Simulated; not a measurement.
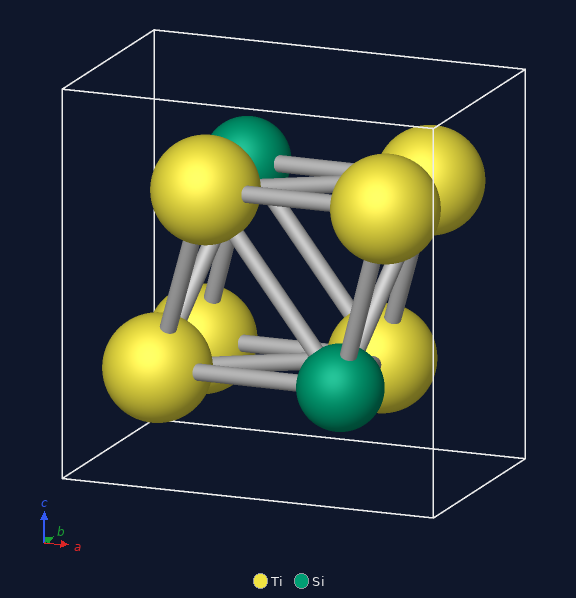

The figure gives a ball-and-stick picture of the atoms, viewed slightly off an axis. The box is the simulation cell; atoms on or close to its faces, edges and corners are drawn wherever they repeat.

Full input:
```yaml
crystal:
  lattice:
    - [5.6313135898, 0.0, 0.0]
    - [-2.8156567949, 4.8768606255, 0.0]
    - [0.0, 0.0, 4.50545247]
  atoms:
    - { symbol: Ti, position: [0.34359996, 0.17179998, 0.75] }
    - { symbol: Ti, position: [0.82820002, 0.17179998, 0.75] }
    - { symbol: Ti, position: [0.82820002, 0.65640004, 0.75] }
    - { symbol: Ti, position: [0.65640004, 0.82820002, 0.25] }
    - { symbol: Ti, position: [0.17179998, 0.82820002, 0.25] }
    - { symbol: Ti, position: [0.17179998, 0.34359996, 0.25] }
    - { symbol: Si, position: [0.33333333, 0.66666667, 0.75] }
    - { symbol: Si, position: [0.66666667, 0.33333333, 0.25] }
basis:
  ecutwfc: 500
kpoints:
  mp_grid: { grid: [6, 6, 8] }
hamiltonian:
  xc: r2scan
scf:
  occupations: { method: gaussian, width: 0.1 }
output:
  forces: true
  stress: true
  eigenvalues: true
  populations: true
```
Run as:
```sh
dft run input.yaml --threads 2 --pin off --max-ram 5120MiB --backend cpu --events-out ev --progress --plain --runs-dir out
```

The calculation used DFT r2SCAN, scalar-relativistic, plane waves, PAW, with a 500 eV plane-wave basis, a 6×6×8 k-point grid, Gaussian smearing of 0.1 eV, no spin polarisation.

### Is the electronic structure metallic or gapped?

No gap: in this calculation bands cross the Fermi level.

### What is the computed pressure?

The computed pressure is -0.2 GPa (stretched: it would shrink).

The cell started as a structure listed in the Materials Project. Earlier steps of the study, as a rule a relaxation of our own, may have changed the cell and positions, so they can lie some per cent off the listed ones. The program was used for an electronic-structure calculation on it.

Timing: the r2SCAN single point behind this (8 atoms in its input) needed 11 s of wall time on 2 threads of AMD EPYC 7R43 (Zen 3), with a peak memory of 0.84 GiB. The host was shared, so the time is rough. The program was a development build.
